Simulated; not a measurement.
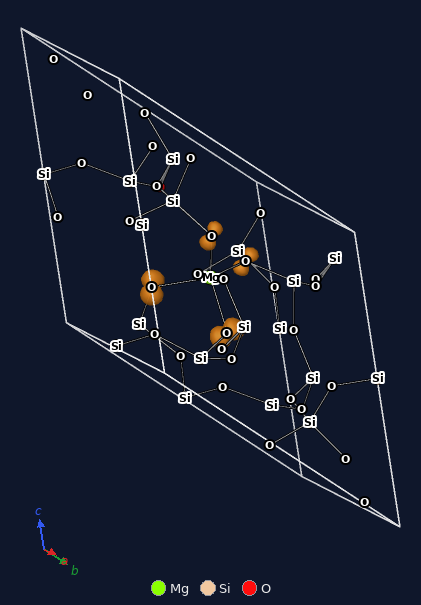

Figure 1: Mg on a silicon site in SiO2 (48-site supercell, charge −1 at the neutral defect's positions). Spin density (up less down): orange surfaces at +0.2, none at −0.2 e/Å³, in the supercell (defect at the centre) seen slightly off an axis.

Host space group P4_32_12; k mesh 2×2×2, Gaussian smearing of 0.05 eV; spin-polarised; the charge is compensated by a uniform background, with no correction for the cell's size. The defect started at one place with small seeded moments; other sites and spin states weren't tried.

Method: DFT PBE, scalar-relativistic, plane waves, PAW.

In a PAW calculation such maps are meaningful between the atoms, not at the nuclei.

> How large is the moment, and where does it sit?

The supercell carries 1.0 μB. The unpaired spin is localised: about 90 % of it stands above the even share that like atoms far from the site hold, and about 85 % lies on the five atoms within 2.0 Å of the site, out of 48. The largest shares are on two O atoms 1.9 Å from the site (55 % together) and two O atoms 1.9 Å from the site (30 % together). Shares are sums over atomic cells sized by the Bader volumes. Semilocal functionals spread out holes in oxides and halides, where they can trap themselves on one or two anions.

Run times: 3.9 min (charged defect) and 7.2 s (perfect supercell), on 4 threads of Arm Neoverse V1 (shared host).
